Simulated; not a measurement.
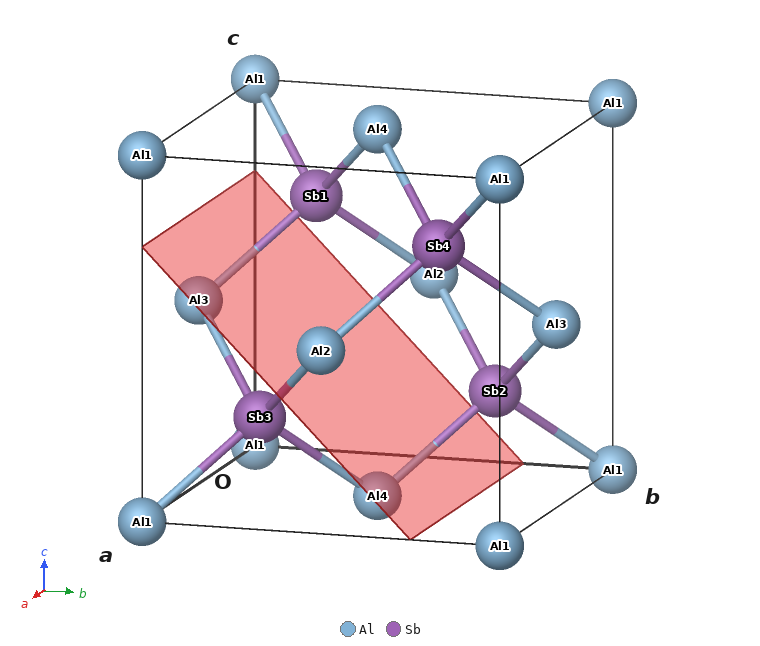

The shaded plane is a symmetry element of the crystal. Crystal: AlSb, the input geometry of an electronic-structure calculation (not necessarily at equilibrium). All values are computed from the atomic coordinates in the standard setting (tolerance 0.002 Å).

a = 6.185 Å, b = 6.185 Å, c = 6.185 Å, α = 90.00°, β = 90.00°, γ = 90.00°.

```tsv
atom	x	y	z
Al1	0.0000	0.0000	0.0000
Sb1	0.2500	0.2500	0.7500
Al2	0.0000	0.5000	0.5000
Sb2	0.2500	0.7500	0.2500
Al3	0.5000	0.0000	0.5000
Sb3	0.7500	0.2500	0.2500
Al4	0.5000	0.5000	0.0000
Sb4	0.7500	0.7500	0.7500
```

Q: Is it a mirror or a glide plane, and what is the operation?

A: It is a glide plane with glide vector (1/2, 1/4, −1/4), parallel to (0 1 1), through (1/2, 3/8, 3/8): x, y, z → x+1/2, −z+1, −y+1/2.

Q: Onto which atom does it carry each atom (up to whole multiples of a, b and c)?

A: Al1 → Al3, Sb1 → Sb3, Al2 → Al4, Sb2 → Sb4, Al3 → Al2, Sb3 → Sb2, Al4 → Al1, Sb4 → Sb1.

Q: What is the crystal's space group?

A: F-43m, No. 216.

The calculation behind this (2 atoms in its input) took 21 s of wall time on one thread of AMD EPYC 7R43 (Zen 3), with a peak memory of 0.4 GiB. Command: `dft run input.yaml --threads 1 --pin off --max-ram 2048MiB --backend cpu --events-out ev --progress --plain --runs-dir out`. The host was shared, and the program was a development build.
